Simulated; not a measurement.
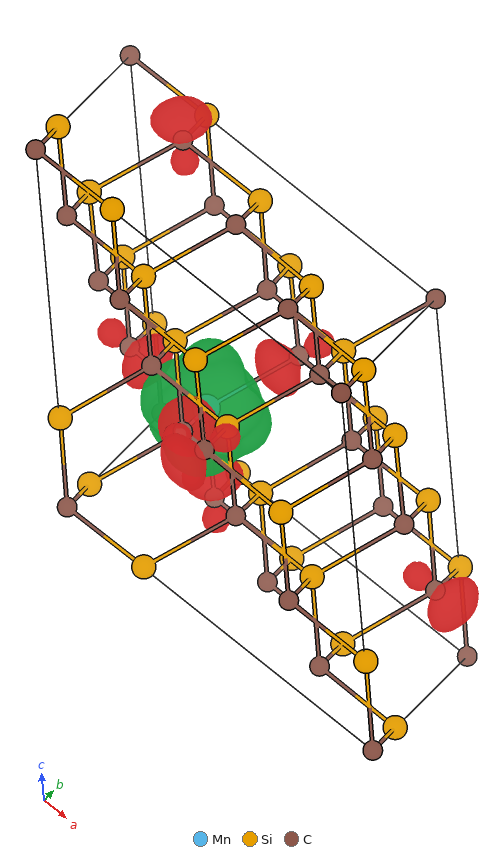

The picture shows: MnSi15C16 (cell charge +1, with a compensating background) (cell with a defect). Isosurfaces of the spin density at +0.03 (green) and −0.03 e/Å³ (red), seen slightly off an axis. Sticks mark near contacts.

Spin-polarised.

Computed with DFT PBE, scalar-relativistic, plane waves, PAW.

Question: Where is the spin, and how is it ordered?

Answer: The largest spin moments sit on Mn: +1.7 μB in one cell of 32 atoms: a single local moment. The cell of the calculation (32 atoms) carries 2.0 μB of net spin moment.

A run of the PBE relaxation behind this (32 atoms in its input) took 54 s (wall time) on 4 threads of Arm Neoverse N1, with a peak memory of 1.1 GiB. The host was shared, and the program was a development build.
